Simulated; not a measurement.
Structure data:

```yaml
crystal:
  lattice:
    - [4.04360, 0.00000, 0.00000]
    - [-2.02180, 3.50186, 0.00000]
    - [0.00000, 0.00000, 16.76153]
  atoms:
    - { symbol: In, position: [0.33333, 0.66667, 0.16651] }
    - { symbol: In, position: [0.66667, 0.33333, 0.66651] }
    - { symbol: In, position: [0.33333, 0.66667, 0.33349] }
    - { symbol: In, position: [0.66667, 0.33333, 0.83349] }
    - { symbol: Se, position: [0.33333, 0.66667, 0.59024] }
    - { symbol: Se, position: [0.66667, 0.33333, 0.09024] }
    - { symbol: Se, position: [0.33333, 0.66667, 0.90976] }
    - { symbol: Se, position: [0.66667, 0.33333, 0.40976] }
```

### Characterise the structure given above.

The structure is one of InSe. Its lattice is primitive hexagonal, its space group P6_3/mmc (No. 194). In the cell are 4 In, 4 Se, which makes 4 formula units. Each In atom has three Se and one In in a distorted tetrahedral arrangement (2.66 Å to Se, 2.80 Å to In) around it. Se is surrounded by three In in a trigonal pyramidal arrangement at 2.66 Å. The bonds build InSe layers parallel to (001).

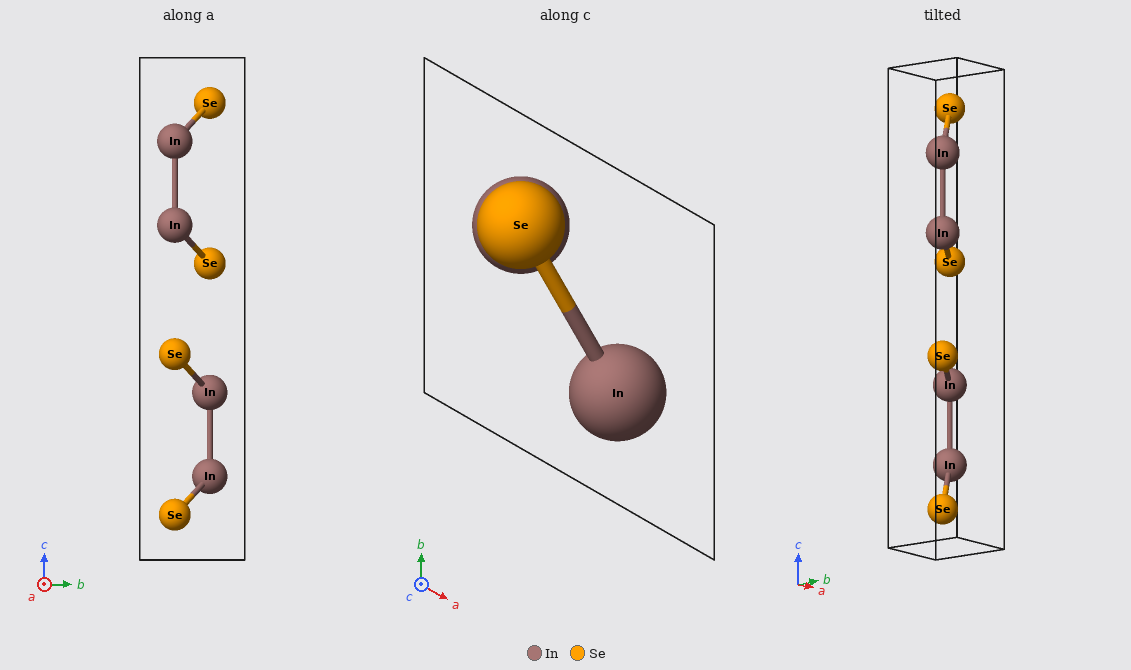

Drawn in the ball-and-stick manner and seen along the a axis, along the c axis and slightly off an axis. Lines trace the edges of the conventional unit cell.

Origin of the cell: a structure as deposited in the Crystallography Open Database. The geometry comes from a coarse first relaxation with DFT PBE+D3(BJ), scalar-relativistic, plane waves, PAW.

A run of the PBE+D3(BJ) cell relaxation behind this (8 atoms in its input) took 19 s on 4 threads of Arm Neoverse V1, with a peak memory of 0.81 GiB. The command was `dft run input.yaml --threads 4 --pin off --max-ram 9216MiB --backend cpu --events-out ev --progress --plain --runs-dir out`. The host was shared, so the time is rough. The program was a development build.
